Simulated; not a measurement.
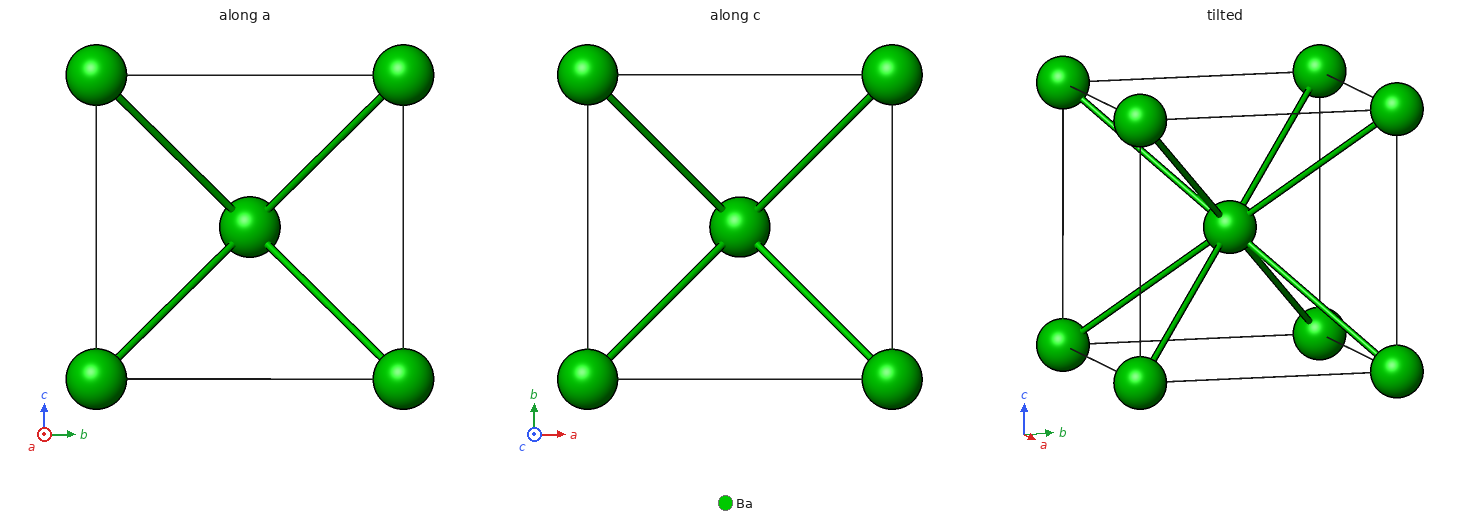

An orthographic ball-and-stick view of the structure, along the a axis, along the c axis and slightly off an axis. Thin lines show the drawn cell (a repeat of the simulation cell), with boundary atoms drawn in all their periodic places.

Edges and angles: a = 5.000 Å, b = 5.000 Å, c = 4.950 Å, α = 90.00°, β = 90.00°, γ = 90.00°.

The composition is Ba.

Describe the coordination of Ba.

Each Ba has eight Ba in a cubic arrangement at about 4.3 Å.

How far does the bonding extend?

The bonds build a three-dimensional framework.

What structure would it have without the distortion?

Strictly the space group is I4/mmm (No. 139, within 0.01 Å). It is a distorted form of a body-centred cubic structure, space group Im-3m (No. 229) within 0.25 Å: body-centred cubic (W type).

The structure comes from a measured structure from the Crystallography Open Database. The cell was then strained or its atoms displaced on purpose. It was run through an electronic-structure code as a DFT input.

The run behind this took 3.4 s (wall time) on one thread of Intel Xeon Platinum 8488C (Sapphire Rapids), with a peak memory of 0.43 GiB. Launch command: `dft run input.yaml --threads 1 --pin off --max-ram 3072MiB --backend cpu --events-out ev --progress --plain --runs-dir out`. The host was shared, and the program was a development build.
